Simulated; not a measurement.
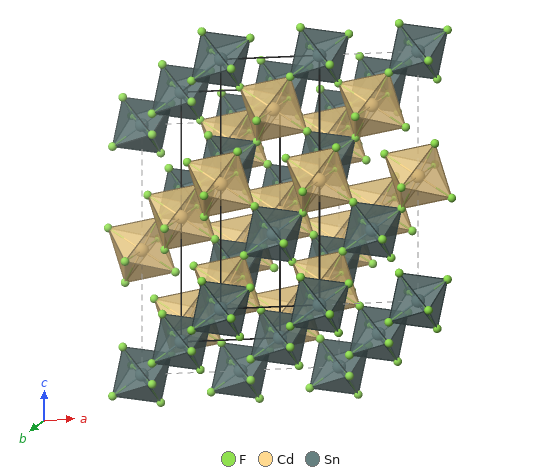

Polyhedra are drawn about Cd and Sn (bonds: Cd–F below 2.5 Å and F–Sn below 2.2 Å); other atoms are plain spheres.

The compound is CdSnF6 (space group R-3, No. 148), taken as the geometry relaxed with the program, DFT, PAW plane waves, r2scan.

Sharing among the drawn polyhedra:

```tsv
site	polyhedron	corner-sharing neighbours	edge-sharing	face-sharing	bond (Å)
Cd	CdF6 octahedron	6	0	0	2.23
Sn	SnF6 octahedron	6	0	0	1.97
```

They form a three-dimensional framework of corner-sharing octahedra.

The run behind this (8 atoms in its input) took 1.7 min on 2 threads (processor not recorded). The program was a development build.
